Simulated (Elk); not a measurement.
## A series of single points on Al

System: Al (4 atoms in the cell).
Method: Kohn-Sham DFT of a periodic cell, PBEsol, APW+lo converged, no spin polarisation (Elk 11.2.3 (patched build)).

The 7 runs differ only in the geometry, by an even scaling of the cell at fixed fractional positions. The structure derives from a Materials Project entry.

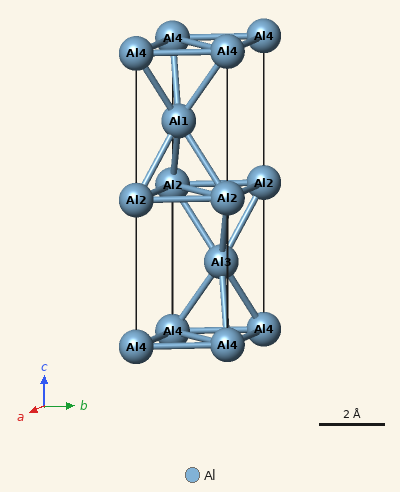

Figure 1. The structure of run 4 (ball-and-stick view of the cell of the calculation, seen slightly off an axis; atoms are numbered from 1 in the order of the input). An atom can appear more than once, as a periodic image.

**Input of run 4**
```
tasks
  0

xctype
  22

rgkmax
  10.0

gmaxvr
  20.0

lmaxapw
  10

lmaxo
  10

nrmtscf
  1.5

nxlo
  2

lorbcnd
  .true.

nempty
  8

epspot
  1e-06

epsengy
  1e-05

maxscl
  120

stype
  3

swidth
  0.001837466

tforce
  .true.

sppath
  './'

avec
  5.34240130896 0.00000000000 0.00000000000
  -2.67120065448 4.62665525075 0.00000000000
  0.00000000000 0.00000000000 17.35901108501

atoms
  1
  'Al.in'
  4
  0.6666666667 0.3333333333 0.7500000000   0.000 0.000 0.000
  0.0000000000 0.0000000000 0.5000000000   0.000 0.000 0.000
  0.3333333333 0.6666666667 0.2500000000   0.000 0.000 0.000
  0.0000000000 0.0000000000 0.0000000000   0.000 0.000 0.000

ngridk
  11 11 3
```

Command:
```bash
OMP_NUM_THREADS=4 elk
```

Run 6 differs from it as follows:
```diff
-  5.34240130896 0.00000000000 0.00000000000
-  -2.67120065448 4.62665525075 0.00000000000
-  0.00000000000 0.00000000000 17.35901108501
+  5.41270412517 0.00000000000 0.00000000000
+  -2.70635206258 4.68753927549 0.00000000000
+  0.00000000000 0.00000000000 17.58744532180
```

**Results, with one run withheld**

| run | volume per atom (Å³) | free energy per atom, from the lowest run given (meV) |
| --- | --- | --- |
| 1 | 14.942 | 31.33 |
| 2 | 15.260 | 17.44 |
| 3 | 15.578 | 7.88 |
| 4 | 15.895 | 2.19 |
| 5 | 16.213 | 0.00 |
| 6 | 16.531 | ? |
| 7 | 16.849 | 4.77 |

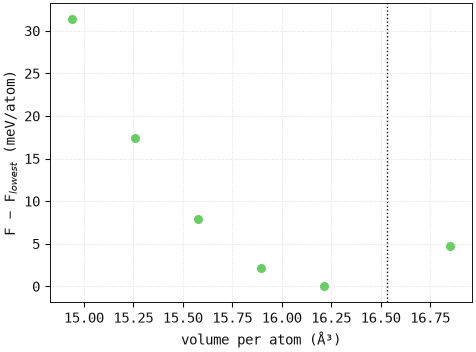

Figure 2. Free energy per atom of the runs given; the dotted line marks run 6.

Fit the runs given and predict run 6.

A cubic polynomial in V^(−2/3) (the Birch–Murnaghan form), fitted to the 6 runs given, misses them by at most 0.01 meV per atom. With x = V^(−2/3) − 0.15902 Å⁻², it reads F = 4.0041 + 2477.4 x + 3.7929e+05 x² + 3.2223e+05 x³ (meV per atom). At run 6 it gives 0.96 meV per atom, and the run itself gives 0.96. The fit has its minimum at 16.270 Å³ per atom, where V d²F/dV² gives 79.9 GPa. Cell shape and fractional positions are held, so this is the stiffness under even scaling; the relaxed bulk modulus wasn't computed.

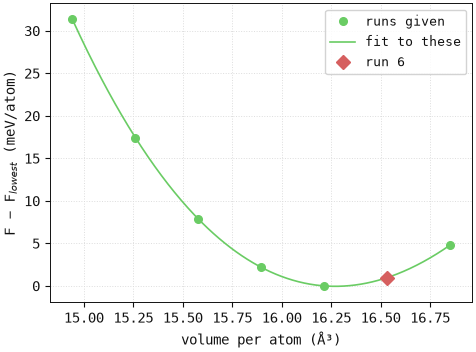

Figure 3. The fit and the withheld run.

**End of the output (run 6)**
```
[...]
 total calculated charge     :    51.99808404
 total charge                :    52.00000000
 error                       :   0.1915956227E-02

┌──────────────────────────────┐
│ Self-consistent loop stopped │
└──────────────────────────────┘

Warning : core states of species 1 leak from the muffin-tin :   0.4791963661E-03

Wrote STATE.OUT

Warning : forces can be off the total's slope at a low rgkmax or by a GGA

Forces :
 species :    1 (Al)
  atom :    1
   Hellmann-Feynman          :    -0.00000000    0.00000000    0.00000000
   IBS                       :     0.00000000    0.00000000    0.00000000
   total force               :     0.00000000    0.00000000    0.00000000
   total magnitude           :     0.00000000
  atom :    2
   Hellmann-Feynman          :    -0.00000000    0.00000000   -0.00000000
   IBS                       :     0.00000000   -0.00000000    0.00000000
   total force               :    -0.00000000   -0.00000000   -0.00000000
   total magnitude           :     0.00000000
  atom :    3
   Hellmann-Feynman          :    -0.00000000   -0.00000000   -0.00000000
   IBS                       :     0.00000000    0.00000000    0.00000000
   total force               :    -0.00000000    0.00000000   -0.00000000
   total magnitude           :     0.00000000
  atom :    4
   Hellmann-Feynman          :    -0.00000000    0.00000000    0.00000000
   IBS                       :     0.00000000   -0.00000000   -0.00000000
   total force               :    -0.00000000   -0.00000000    0.00000000
   total magnitude           :     0.00000000
```

The program warns: core states of species 1 leak from the muffin-tin; forces can be off the total's slope: 2 to 8 per cent in diamond at rgkmax 7 and under, 4e-4 Ha/bohr in iron by PBE: check them with a larger rgkmax.

Time and hardware: 7 timed runs behind this (PBEsol equation of state; inputs of 4 atoms) needed 2.2 to 2.6 min of wall time each (median 2.4 min), on 4 threads of Arm Neoverse V1. The hosts were shared with other jobs, which can slow a run.
